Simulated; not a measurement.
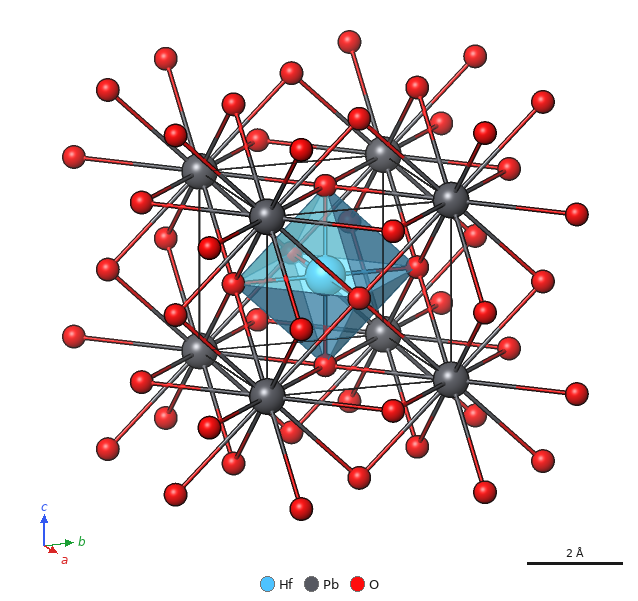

The figure gives a polyhedral picture of the atoms, viewed slightly off an axis. The wireframe shows the conventional unit cell. Some neighbours outside the box are added.

HfPbO3, space group P4/mmm (No. 123), a = 4.132 Å, b = 4.132 Å, c = 3.912 Å, α = 90.00°, β = 90.00°, γ = 90.00°. The cell started as a structure listed in the Materials Project. The cell was then strained or its atoms displaced on purpose. A calculation with the program used it as input.

This one geometry was computed with an electronic-structure code (DFT, plane waves, PAW) at three levels of theory: PBE, r2SCAN and HSE06. It was relaxed with r2SCAN and then strained.

Question: Which level gives the highest pressure at this volume, and what does that say about its equilibrium volume?

Answer: Highest: PBE (16.3 GPa), which points to the largest equilibrium volume. Lowest, with the smallest volume: r2SCAN (12.0 GPa) and HSE06 (12.1 GPa). Levels within 0.5 GPa of each other can't be told apart.

Question: How does the band gap change with the level of theory?

Answer: PBE: a gap of 2.08 eV, direct; r2SCAN: a gap of 2.53 eV, direct; HSE06: a gap of 3.07 eV, direct.

Question: Collect the results in a table.

Answer:
| level | cutoff (eV) | k-mesh of the run's cell | gap (eV) | pressure (GPa) |
| --- | --- | --- | --- | --- |
| PBE | 420 | 6×6×6 | 2.08 | 16.3 |
| r2SCAN | 500 | 6×6×6 | 2.53 | 12.0 |
| HSE06 | 420 | 4×4×4 | 3.07 | 12.1 |

Gaps are taken on the k-mesh, the band path or extra points of each run.

Wall-clock times with 5 atoms in the input: PBE single point, 1.7 s; r2SCAN single point, 4.1 s; HSE06 single point, 33 s. They ran on 4 threads of Arm Neoverse V2. Launch command: `dft run input.yaml --threads 4 --pin off --max-ram 4608MiB --backend cpu --events-out ev --progress --plain --runs-dir out`. Each time covers all that its run computed. The hosts were shared, and the program was a development build.
